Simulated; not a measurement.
# Run report: WSe$_{2}$, single-point calculation

The run: single-point calculation of WSe$_{2}$ (P1, 9 atoms in the cell). Method and program: DFT PBEsol, scalar-relativistic, plane waves, PAW, no spin polarisation.

The structure derives from a Materials Project entry. It belongs to a series of runs on one base structure; here: atom 5 (Se) moved +0.450 A along Cartesian [1 1 0]. Figures and captions count atoms from 1; the log counts them from 0 in places.

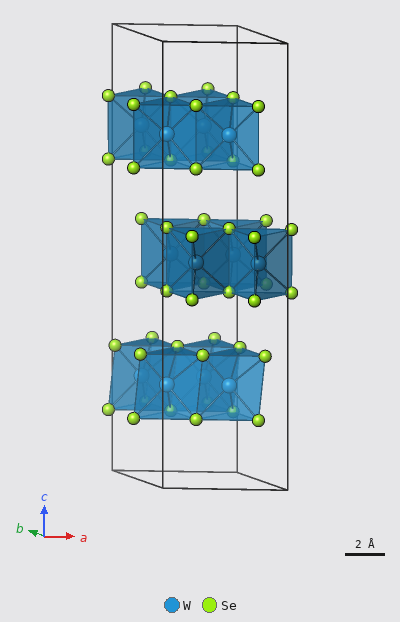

**Figure 1.** The structure as given in the input (polyhedral view of the 2 × 2 repeat of the cell, with the vacuum cut short, seen slightly off an axis; polyhedra are completed across the faces of the cell). An atom can appear more than once, as a periodic image.

Results in brief:

| quantity | value |
| --- | --- |
| outcome | converged |
| space group (tolerance 0.01 Å) | P1 (1) |
| electrons treated | 138 |
| free energy | −63319.2370 eV |
| Fermi energy | 7.514 eV |
| gap on the k-point mesh | 1.13 eV |
| pressure | 1.40 GPa |
| largest force (length of the vector) | 5.485 eV/Å |
| hardware | 2 threads of Arm Neoverse V2, 24 GiB of memory available, shared host |
| wall time | 2 min (CPU time 4.1 min) |
| peak memory | 1.3 GiB |

Remarks:

Warnings of the run: the exchange-correlation potential is rough where the density is thin. Spin–orbit coupling is left out, which matters for W.

Input:
```yaml
crystal:
  lattice:
    - [3.2709028599, 0.0, 0.0]
    - [-1.6354514299, 2.83268497, 0.0]
    - [0.0, 0.0, 29.1847504091]
  atoms:
    - { symbol: W, position: [0.6666666667, 0.3333333333, 0.0] }
    - { symbol: W, position: [0.3333333333, 0.6666666667, 0.7734641576] }
    - { symbol: W, position: [0.3333333333, 0.6666666667, 0.2265358424] }
    - { symbol: Se, position: [0.3333333333, 0.6666666667, 0.0573689705] }
    - { symbol: Se, position: [0.8201135294, 0.4456642331, 0.830840305] }
    - { symbol: Se, position: [0.6666666667, 0.3333333333, 0.2838341585] }
    - { symbol: Se, position: [0.3333333333, 0.6666666667, 0.9426310295] }
    - { symbol: Se, position: [0.6666666667, 0.3333333333, 0.7161658415] }
    - { symbol: Se, position: [0.6666666667, 0.3333333333, 0.169159695] }
basis:
  ecutwfc: 420
kpoints:
  mp_grid: { grid: [12, 12, 1] }
hamiltonian:
  xc: pbesol
scf:
  occupations: { method: gaussian, width: 0.05 }
output:
  forces: true
  stress: true
  eigenvalues: true
  write_density: true
  write_potential: true
  elf: true
  volumetric_format: npy
```

Run as:
```bash
dft run input.yaml --threads 2 --pin off --max-ram 5120MiB --backend cpu --events-out ev --progress --plain --runs-dir out
```

Log:
```
Engine: dft, aarch64-unknown-linux-gnu
Pseudopotentials: kind: paw
Pseudopotential: W, paw, valence charge 14, recommended cutoff 420 eV (normal), W.paw
Pseudopotential: Se, paw, valence charge 16, recommended cutoff 420 eV (normal), Se.paw
Functional definition: PBEsol
  exchange = pbesol_x
  correlation = pbesol_c
Crystal: 9 atoms, lattice volume = 270.409 Å³
Basis set: ecut = 420 eV, 5413 PW (Γ), exchange–correlation on 48×48×400 points (8 copies of the dense FFT grid, shifted against one another)
Bands: 83, of which v1, the nominal top of the filled ones, is band 69 counted from 1 (68 counted from 0)
Symmetry: 1 space group operations
Space group: P1 (ITA 1), of the structure as read, at distance tolerance 6.5e-5 Å
k-points: 74 of 144 (time reversal used)
Non-local potential: W, projectors of the file, l = 0: 3, l = 1: 2, l = 2: 2, l = 3: 1
Non-local potential: Se, projectors of the file, l = 0: 2, l = 1: 2, l = 2: 3, l = 3: 1
PAW form: soft (Blöchl's): semilocal exchange-correlation on the pseudo side does not see the compensation charge
PAW frozen core: W, regenerated for the run's functional, and the local potential with it (the file was generated under x = pbe(κ = 0.804, μ = 0.2195149727645171), c = pbe(β = 0.06672455060314922))
PAW frozen core: Se, regenerated for the run's functional, and the local potential with it (the file was generated under x = pbe(κ = 0.804, μ = 0.2195149727645171), c = pbe(β = 0.06672455060314922))
PAW one-centre angular grid: W, 590 points (default); XC on 64 Gauss nodes
PAW one-centre angular grid: Se, 590 points (default); XC on 64 Gauss nodes
Initial density: superposition of atomic densities (neutral atoms: chi_scale 0, normalization atom), corrected by the library's trained network
Initial wavefunctions: pseudopotential atomic-orbital guess
Functional: x = pbesol(κ = 0.804, μ = 0.12345679012345678), c = pbesol(β = 0.046)
SCF iter   1: F=—  HF=-63319.246454 eV  |F-HF|=—  |Δ(HF+E_count)|=         —  Δρ=4.58e-3  dr2=1.33e-1  ethr=1.77e-3  ⟨swp⟩=7.6  Hψ=23718  notcnv=0  defer=32
preconditioner: auto → Resta (q_TF=auto, 2.439 Å⁻¹)  ε∞=4.6  [insulator: Δε(μ)=0.999 eV  Ē_g=8.738 eV  σ=0.050 eV  W_gap=1.00  n_scr=76 (ndim 8)  ℏωp=16.6 eV  f_vac=0.342  D(μ)=0.00/eV (n_scr^D=0)  ε∞_Penn≈4.6  vacuum switching on, ρ_ref=5.5e-3 e/Å³]
SCF iter   2: F=—  HF=-63319.236887 eV  |F-HF|=—  |Δ(HF+E_count)|=   9.57e-3  Δρ=2.67e-3  dr2=2.71e-2  ethr=9.62e-5  ⟨swp⟩=2.0  Hψ=9501  notcnv=0  defer=435
SCF iter   3: F=—  HF=-63319.236066 eV  |F-HF|=—  |Δ(HF+E_count)|=   8.21e-4  Δρ=1.53e-3  dr2=5.31e-3  ethr=1.96e-5  ⟨swp⟩=2.0  Hψ=7491  notcnv=0  defer=435
SCF iter   4: F=—  HF=-63319.237248 eV  |F-HF|=—  |Δ(HF+E_count)|=   1.18e-3  Δρ=5.36e-4  dr2=1.63e-3  ethr=3.85e-6  ⟨swp⟩=2.3  Hψ=7391  notcnv=0  defer=435
SCF iter   5: F=—  HF=-63319.237255 eV  |F-HF|=—  |Δ(HF+E_count)|=   7.21e-6  Δρ=1.44e-4  dr2=1.18e-4  ethr=1.18e-6  ⟨swp⟩=2.0  Hψ=7170  notcnv=0  defer=435
SCF iter   6: F=—  HF=-63319.237276 eV  |F-HF|=—  |Δ(HF+E_count)|=   2.09e-5  Δρ=5.78e-5  dr2=3.11e-5  ethr=8.57e-8  ⟨swp⟩=2.8  Hψ=8097  notcnv=0  defer=435
SCF iter   7: F=—  HF=-63319.237034 eV  |F-HF|=—  |Δ(HF+E_count)|=   2.43e-4  Δρ=2.89e-5  dr2=6.92e-6  ethr=2.26e-8  ⟨swp⟩=2.0  Hψ=7409  notcnv=0  defer=435
SCF iter   8: F=—  HF=-63319.237035 eV  |F-HF|=—  |Δ(HF+E_count)|=   1.13e-6  Δρ=1.53e-5  dr2=2.77e-6  ethr=5.02e-9  ⟨swp⟩=2.0  Hψ=7621  notcnv=0  defer=435
SCF iter   9: F=—  HF=-63319.237035 eV  |F-HF|=—  |Δ(HF+E_count)|=   2.60e-7  Δρ=5.02e-6  dr2=1.90e-7  ethr=2.01e-9  ⟨swp⟩=2.0  Hψ=7049  notcnv=0  defer=435
SCF iter  10: F=—  HF=-63319.237035 eV  |F-HF|=—  |Δ(HF+E_count)|=   1.11e-7  Δρ=3.08e-6  dr2=1.15e-7  ethr=7.25e-11  ⟨swp⟩=19.3  Hψ=51307  notcnv=0
SCF iter  11: F=-63319.237035 eV  HF=-63319.237035 eV  |F-HF|=6.02e-9  |Δ(HF+E_count)|=   5.13e-9  Δρ=1.44e-6  dr2=1.42e-8  ethr=7.25e-11  ⟨swp⟩=10.8  Hψ=40311  notcnv=0
SCF 1 converged in 11 iterations: F = -63319.237035 eV  dr2 = 1.42e-8
  greatest PAW one-centre occupation: 1.000 electrons in one spin orbital (limit 2), on the Se atom at site 4 (counted from 0), in its partial waves of l = 2
```

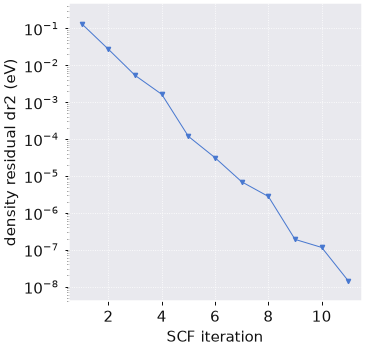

**Figure 2.** Convergence of the self-consistent field: density residual dr2 against the SCF iteration. The residual falls at every step.

```
WARN: The output density's exchange-correlation potential varies sharply where the density is thin. Do not read a vacuum level from v_tot or v_xc, or from such a field of the output density. On a cell that repeats whose density bears no net charge and no dipole along the vacuum's axis use v_es (v_loc + v_h of the components); under efield.dipole_correction with no amplitude use v_es + v_field, which holds any external_charges[].barrier, or the levels of the report's work_function block, which leave it out; under a non-zero efield.amplitude the vacuum is tilted and has no level; on a cell that repeats and bears such a dipole with no correction it is tilted too, and efield.dipole_correction with no amplitude gives each side of its ramp a level where efield: is served; in a cell that repeats whose density bears a net charge (total_charge, or a fill off its count) it is curved and has none; of a slab under crystal.periodic whose density bears no net charge use v_es, which has a level on each side, short of where the two are joined; of another it falls or rises all the way out and has none; of a slab beside external_charges read slab_vacuum_level instead, which it has where they leave it neutral. The grid or the basis barely resolves most such structure, and the values can differ between equally converged runs; as a rule a tighter scf.convergence.dr2_threshold does not remove it. Where the density itself ripples (under the LDA too) a higher basis.ecutwfc lessens it. The files hold the spikes' plane waves up to the density's cutoff. Files: v_tot_of_output_density and the like, and their columns of v_z.tsv (output.write_potential); v_xc_of_output_density and the like, and their columns of v_comp_z.tsv (output.write_potential_components). Measured: with its Gaussian average of σ = 0.25 Å subtracted twice, the exchange-correlation potential is over 0.1 eV at 852 of the grid points where the equally averaged density (valence and model cores) is under 1e-3 e/Å³, and 0.785 eV at the most among them, at an averaged density of 8.6e-8 e/Å³. See output.write_potential in the manual, Limitations
SCF converged after 11 iterations
Free energy (F): -63319.237035 eV
Harris-Foulkes:  -63319.237035 eV  (|F-HF|=6.02e-9)
Internal energy: -63319.237035 eV  (E = F + TS)
E sigma→0 (E₀):  -63319.237035 eV
Fermi energy:    7.514367 eV
--- Per-component energies (eV) ---
  E_band       = -3339.025722
  E_kinetic    = 2072.537644
  E_local      = -119974.064048  (includes V_loc(G=0)·N_el)
  E_nonlocal   = -3542.737243
  E_hartree    = 59246.321174
  E_xc         = -1419.788705
  E_vxc        = -1309.865745  (∫ρ·V_xc dr)
  E_paw        = -36516.961326  (= ΣΔE_a)
  E_vpaw       = 922.483817  (= ΣTr[D̂ρ^β])
  E_aug_tail   = -0.003825  (compensation charges beyond the density's cutoff)
  E_ewald      = 36808.743215
  E_core_change = 6.716079  (= ΣΔE_core)
  E_smearing   = -0.000000  (= −TS)
  E_closure    = 0.000000  (closes the sum)
  Σ components = -63319.237035   (vs F -63319.237035, Δ=0.00e0)
--- Forces (eV/Å), atoms counted from 1 ---
  atom   1  W      0.01362252     0.01109283    -0.00337525
  atom   2  W      3.76756174     2.77985449    -2.62387424
  atom   3  W     -0.00000773     0.00000714     0.00030152
  atom   4  Se    -0.00193732    -0.00125453     0.00094336
  atom   5  Se    -3.92157679    -2.71819933     2.70482379
  atom   6  Se    -0.00000174    -0.00000522    -0.00020877
  atom   7  Se     0.01645803     0.01416587     0.00708088
  atom   8  Se     0.12589926    -0.08563311    -0.08478824
  atom   9  Se    -0.00001506    -0.00002679    -0.00092183
  max |Σ_I F_I| component: 1.88e-5 eV/Å
--- Stress (GPa, compression-positive) ---
        1.479355       0.662061      -3.923702
        0.662061      -0.047523      -2.533444
       -3.923702      -2.533443       2.773867
  P = ⅓ Tr σ = 1.4019 GPa (14.019 kbar)
--- Band table (eV; the first three rows and the last of 74) ---
  k-point 0: bands = ["-67.1449", "-67.1382", "-67.0585", "-40.8789", "-40.8757", "-40.8388", "-40.8213", "-40.8209", "-40.8184", "-40.8183", "-40.8158", "-40.8097", "-40.8097", "-40.8031", "-40.7962", "-40.7962", "-40.7924", "-40.7920", "-40.7888", "-40.7888", "-40.7803", "-40.7803", "-40.7802", "-40.7762", "-40.7680", "-40.7629", "-40.7629", "-40.7516", "-40.7494", "-40.7490", "-40.7270", "-40.7123", "-40.7052", "-31.4559", "-31.4459", "-31.4391", "-31.2915", "-31.2907", "-31.2845", "-31.2845", "-31.2477", "-31.1826", "-8.2489", "-8.1741", "-8.1030", "-6.9989", "-6.8652", "-6.7621", "0.0537", "0.3951", "0.7307", "3.5671", "4.1484", "4.2754", "4.3956", "4.3958", "4.4042", "4.4042", "4.7942", "4.8932", "5.2843", "5.5517", "5.5520", "5.5732", "5.5734", "6.0960", "6.4499", "6.6854", "6.9520", "8.5364", "9.2931", "9.7697", "9.7703", "9.7961", "9.7966", "9.9324", "9.9329", "10.0124", "10.0128", "10.3236", "10.6421", "11.2722", "11.5979"]
  k-point 1: bands = ["-67.1441", "-67.1375", "-67.0577", "-40.8788", "-40.8756", "-40.8388", "-40.8213", "-40.8206", "-40.8184", "-40.8181", "-40.8157", "-40.8097", "-40.8094", "-40.8032", "-40.7962", "-40.7958", "-40.7925", "-40.7921", "-40.7890", "-40.7889", "-40.7804", "-40.7804", "-40.7801", "-40.7760", "-40.7678", "-40.7630", "-40.7629", "-40.7515", "-40.7492", "-40.7488", "-40.7270", "-40.7124", "-40.7050", "-31.4529", "-31.4423", "-31.4356", "-31.3079", "-31.3016", "-31.2953", "-31.2884", "-31.2540", "-31.1965", "-8.1423", "-8.0686", "-7.9964", "-6.9405", "-6.8084", "-6.7090", "0.1888", "0.5271", "0.8661", "3.4749", "3.9215", "4.0716", "4.0840", "4.1347", "4.4999", "4.5108", "4.6329", "4.7721", "5.0652", "5.3674", "5.3914", "5.5266", "5.7073", "6.0961", "6.2160", "6.6137", "6.8328", "8.5087", "9.2062", "9.5076", "9.5420", "9.5565", "9.6267", "9.7711", "9.8664", "9.9593", "9.9999", "10.1055", "10.5696", "11.5330", "11.8422"]
  k-point 2: bands = ["-67.1421", "-67.1354", "-67.0557", "-40.8786", "-40.8753", "-40.8386", "-40.8212", "-40.8198", "-40.8184", "-40.8172", "-40.8155", "-40.8097", "-40.8085", "-40.8033", "-40.7962", "-40.7950", "-40.7927", "-40.7923", "-40.7893", "-40.7890", "-40.7808", "-40.7805", "-40.7797", "-40.7756", "-40.7674", "-40.7634", "-40.7631", "-40.7512", "-40.7487", "-40.7484", "-40.7272", "-40.7127", "-40.7045", "-31.4452", "-31.4327", "-31.4259", "-31.3545", "-31.3482", "-31.3061", "-31.2992", "-31.2778", "-31.2275", "-7.8370", "-7.7658", "-7.6905", "-6.7729", "-6.6461", "-6.5567", "0.5644", "0.8895", "1.2371", "3.1367", "3.2874", "3.3146", "3.3493", "3.7023", "4.0157", "4.5463", "4.7877", "4.8059", "4.9379", "4.9672", "5.0931", "5.2900", "5.5152", "5.6882", "6.0379", "6.2972", "6.5130", "8.4976", "8.8080", "8.9319", "9.1630", "9.3596", "9.4490", "9.5448", "9.5576", "9.7000", "10.3442", "10.4270", "10.7269", "11.9551", "12.2749"]
  k-point 73: bands = ["-67.1336", "-67.1269", "-67.0472", "-40.8790", "-40.8725", "-40.8388", "-40.8214", "-40.8184", "-40.8162", "-40.8149", "-40.8136", "-40.8098", "-40.8049", "-40.8025", "-40.7962", "-40.7940", "-40.7929", "-40.7913", "-40.7907", "-40.7894", "-40.7821", "-40.7810", "-40.7780", "-40.7738", "-40.7657", "-40.7647", "-40.7636", "-40.7503", "-40.7466", "-40.7463", "-40.7280", "-40.7138", "-40.7025", "-31.5416", "-31.5352", "-31.4910", "-31.3929", "-31.3861", "-31.3761", "-31.3499", "-31.3432", "-31.2759", "-6.1534", "-6.0987", "-6.0570", "-5.9009", "-5.8623", "-5.8423", "0.1817", "0.2874", "0.3705", "1.3885", "1.4433", "1.5153", "2.2407", "2.4268", "2.6502", "3.7031", "3.7165", "3.7542", "4.4621", "4.5586", "4.6968", "5.2117", "5.6637", "5.7240", "5.8320", "5.9312", "6.8836", "8.9736", "9.2554", "9.2729", "9.4441", "9.5427", "9.6556", "9.7607", "10.2448", "10.7195", "10.9890", "11.1196", "11.2008", "11.3244", "11.3564"]
```

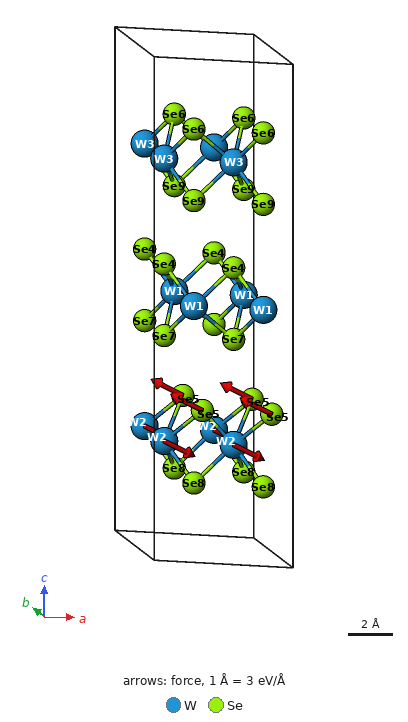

**Figure 3.** Forces on the atoms as red arrows (ball-and-stick view of the 2 × 2 repeat of the cell, with the vacuum cut short, seen slightly off an axis; atoms are numbered from 1 in the order of the input); the smallest are left out. The largest act on Se5 (5.48 eV/Å); W2 (5.37 eV/Å). The geometry is not a stationary point of this energy.

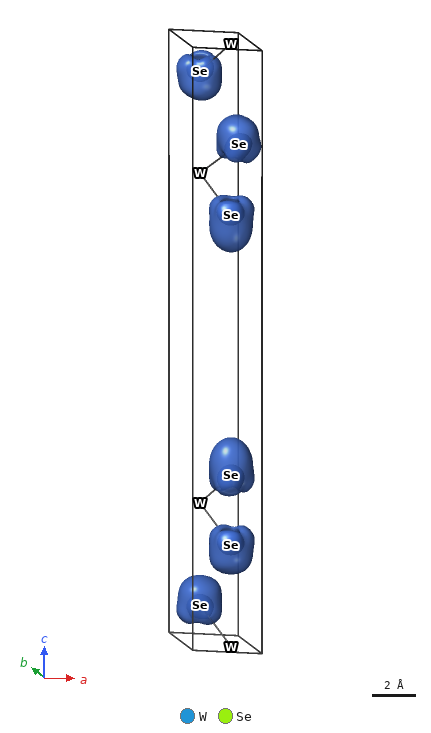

**Figure 4.** Isosurface of the ELF at 0.7 (blue), seen slightly off an axis. Core shells and regions of very low density are left out. Sticks mark near contacts. The outline is the cell set on symmetry axes. Values along some short contacts: W–Se (2.22 Å): the ELF is about 0.50 at the midpoint. W–Se (2.52 Å): the ELF is about 0.55 at the midpoint. The plotted fields are those of the smooth pseudo-waves, so they aren't physical inside the PAW spheres.

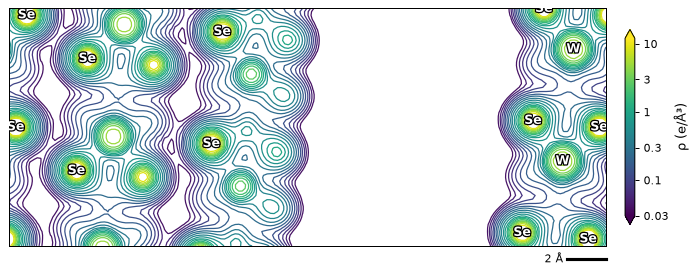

**Figure 5.** Valence charge density (pseudo) on the (111) plane of the conventional cell. W–Se (2.52 Å): ρ at the midpoint is about 0.56 e/Å³. The density dies away to nearly zero in the voids.
